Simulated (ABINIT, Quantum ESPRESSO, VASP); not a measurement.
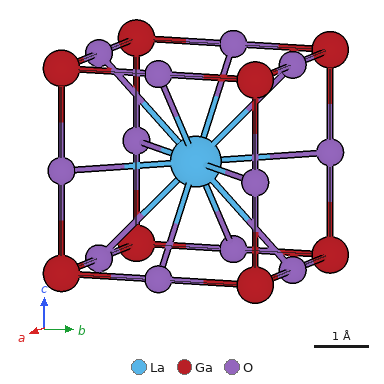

LaGaO3, cubic perovskite, space group Pm-3m (No. 221), a = 3.913 Å, b = 3.913 Å, c = 3.913 Å, α = 90.00°, β = 90.00°, γ = 90.00°. Crystal structure, ball-and-stick style, seen slightly off an axis. The box is the conventional unit cell; atoms on or close to its faces, edges and corners are drawn wherever they repeat. The cell is a structure listed in the Materials Project. It needn't be the stable form of this composition.

One fixed geometry in three programs or potential sets. Alike in all runs: functional PBE; k mesh 7 × 7 × 7 on the run's cell of 5 atoms; occupations fermi-dirac, width 0.05 eV; no spin polarisation; no spin-orbit coupling.

| program | gap (eV) | pressure (GPa) |
| --- | --- | --- |
| ABINIT (JTH PAW PBE v2.0) | 3.41 | 0.6 |
| VASP (PBE potentials, release 64 La, Ga_d, O) | ? | ? |
| Quantum ESPRESSO (SSSP 1.3 efficiency) | 3.42 | 0.0 |

### Estimate the row of VASP (PBE potentials, release 64 La, Ga_d, O).

A gap of 3.42 eV and a pressure of 0.4 GPa. The other rows span 3.41 to 3.42 eV and 0.0 to 0.6 GPa.

### Is this cell larger or smaller than the equilibrium cell of this functional?

The pressures reach from 0.0 to 0.6 GPa, across zero or close to it, so the programs don't settle the sign.

Gaps are the least found on the k-mesh; a mesh with odd divisions misses some points on the zone boundary, so where the band edges lie there the true gap is smaller. Plane-wave pressures hold the error of each finite cutoff.

Wall-clock times with 5 atoms in the input: PBE single point in Quantum ESPRESSO, 3.4 min on one thread of Arm Neoverse V2. The hosts were shared with other jobs. The version of Quantum ESPRESSO was 7.5.
